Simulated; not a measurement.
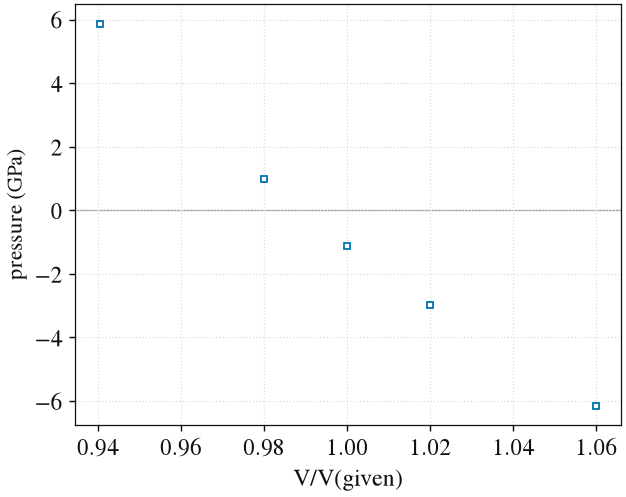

Calculation: periodic Kohn-Sham DFT of a crystal at fixed atoms, scaled to the stated factor times the given cell; pressure positive in compression. Level: PBEsol.

method frozen-core PAW; relativity scalar; k mesh 13×13×13; occupations Fermi–Dirac; smearing width 0.08 eV; wave cutoff 420 eV; PAW set soft_2.

The given structure:
```cif
data_structure
_symmetry_space_group_name_H-M 'P 1'
_symmetry_Int_Tables_number 1
_cell_length_a 3.1554
_cell_length_b 3.1554
_cell_length_c 3.1554
_cell_angle_alpha 90.000
_cell_angle_beta 90.000
_cell_angle_gamma 90.000
_cell_volume 31.42
loop_
_atom_site_label
_atom_site_type_symbol
_atom_site_fract_x
_atom_site_fract_y
_atom_site_fract_z
_atom_site_occupancy
Mg1 Mg 0.00000 0.00000 0.00000 1
Pd1 Pd 0.50000 0.50000 0.50000 1
```

Pressure against V/V(given) for MgPd, space group Pm-3m (No. 221).

V(given) is 15.71 Å³/atom.

The pressure falls from 5.9 GPa at V/V(given) 0.941 to −6.1 GPa at 1.060, and changes sign near 0.989. The volume at zero pressure from a fit of the pressures is 15.5 Å³/atom. The bulk modulus from that fit is 105 GPa.

Keep in mind: PAW files made with PBE.

Timing: 5 timed runs behind this (inputs of 2 atoms) took 2.3 to 8.7 s of wall time each (median 2.4 s), on one thread of Intel Xeon 6975P-C (Granite Rapids). Launch command: `dft run input.yaml --threads 1 --pin off --max-ram 2048MiB --backend cpu --events-out ev --progress --plain --runs-dir out`. The hosts were shared, and the program was a development build.
